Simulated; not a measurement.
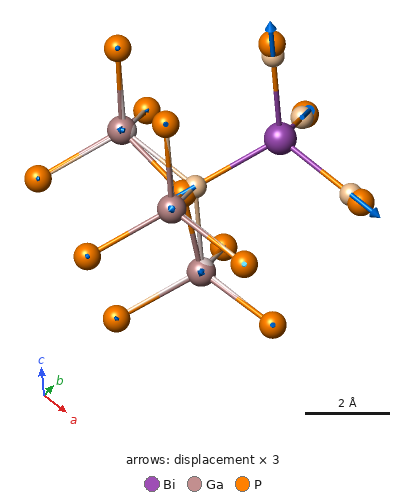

A relaxation of a defect cell of composition Ga₁₅BiP₁₆. The starting structure is drawn faded, the final one solid; blue arrows show the displacements, 3 times their true length.

The picture is a ball-and-stick view of the atoms within 4.2 Å of the atom that moves most (axes of the cell of the calculation (origin shifted)), seen slightly off an axis.

These are results of DFT PBEsol, scalar-relativistic, plane waves, PAW, not measurements.

The input:
```yaml
crystal:
  lattice:
    - [-5.4384489043, 5.4384489043, -5.4384489043]
    - [-5.4384489043, -5.4384489043, 5.4384489043]
    - [5.4384489043, 5.4384489043, 5.4384489043]
  atoms:
    - { symbol: Bi, position: [0.25, 0.25, 0.5] }
    - { symbol: Ga, position: [0.0, 0.5, 0.5] }
    - { symbol: Ga, position: [0.0, 0.25, 0.75] }
    - { symbol: Ga, position: [0.75, 0.75, 0.5] }
    - { symbol: Ga, position: [0.75, 0.5, 0.75] }
    - { symbol: Ga, position: [0.75, 0.25, 0.0] }
    - { symbol: Ga, position: [0.5, 0.0, 0.5] }
    - { symbol: Ga, position: [0.5, 0.75, 0.75] }
    - { symbol: Ga, position: [0.5, 0.5, 0.0] }
    - { symbol: Ga, position: [0.5, 0.25, 0.25] }
    - { symbol: Ga, position: [0.25, 0.0, 0.75] }
    - { symbol: Ga, position: [0.25, 0.75, 0.0] }
    - { symbol: Ga, position: [0.25, 0.5, 0.25] }
    - { symbol: Ga, position: [0.0, 0.0, 0.0] }
    - { symbol: Ga, position: [0.0, 0.75, 0.25] }
    - { symbol: Ga, position: [0.75, 0.0, 0.25] }
    - { symbol: P, position: [0.0, 0.0, 0.25] }
    - { symbol: P, position: [0.75, 0.25, 0.25] }
    - { symbol: P, position: [0.75, 0.0, 0.5] }
    - { symbol: P, position: [0.5, 0.5, 0.25] }
    - { symbol: P, position: [0.5, 0.25, 0.5] }
    - { symbol: P, position: [0.5, 0.0, 0.75] }
    - { symbol: P, position: [0.25, 0.75, 0.25] }
    - { symbol: P, position: [0.25, 0.5, 0.5] }
    - { symbol: P, position: [0.25, 0.25, 0.75] }
    - { symbol: P, position: [0.25, 0.0, 0.0] }
    - { symbol: P, position: [0.0, 0.75, 0.5] }
    - { symbol: P, position: [0.0, 0.5, 0.75] }
    - { symbol: P, position: [0.0, 0.25, 0.0] }
    - { symbol: P, position: [0.75, 0.75, 0.75] }
    - { symbol: P, position: [0.75, 0.5, 0.0] }
    - { symbol: P, position: [0.5, 0.75, 0.0] }
  host:
    lattice:
      - [0.0, 2.7192244521, 2.7192244521]
      - [2.7192244521, 0.0, 2.7192244521]
      - [2.7192244521, 2.7192244521, 0.0]
    atoms:
      - { symbol: Ga, position: [0.0, 0.0, 0.0] }
      - { symbol: P, position: [0.25, 0.25, 0.25] }
basis:
  ecutwfc: 420
  xc_grid: 2
kpoints:
  mp_grid: { grid: [2, 2, 2], shift: [0.5, 0.5, 0.5] }
hamiltonian:
  xc: pbesol
scf:
  occupations: { method: gaussian, width: 0.02 }
output:
  forces: true
  stress: false
  eigenvalues: true
  charged_corrections: { defect_position: [0.25, 0.25, 0.5] }
relax:
  adjacent_minimum: "off"
  f_tol: 0.03
  max_steps: 40
```

Run as
```bash
dft run input.yaml --threads 8 --pin off --max-ram 16384MiB --backend cpu --events-out ev --progress --plain --runs-dir out
```

**Describe the change and its energy.**

The energy falls by 2.537 eV per cell of the calculation in 3 geometry steps. Largest force component: 2.3 eV/Å at the start, 0.0093 eV/Å at the end. The largest moves, 0.33 Å, are those of P17, P21, P24 and P25. P17 goes along [−1 −1 −1]. Largest moves by element: P 0.33 Å, Ga 0.07 Å. Bi stays in place. The lattice vectors keep their values. Some distances before and after: Bi1–P17 2.355 → 2.685 Å, Ga14–P17 2.355 → 2.322 Å, Ga14–P30 2.355 → 2.332 Å, Ga14–P26 2.355 → 2.350 Å. Bond angles that change, for instance: P17–Ga15–P31 109.5° → 101.8°, Bi1–P17–Ga14 109.5° → 102.5°, Ga14–P17–Ga15 109.5° → 115.4°. The run took 24 s on 8 threads of Arm Neoverse V2, with other jobs on the host, peak memory 1.5 GiB.
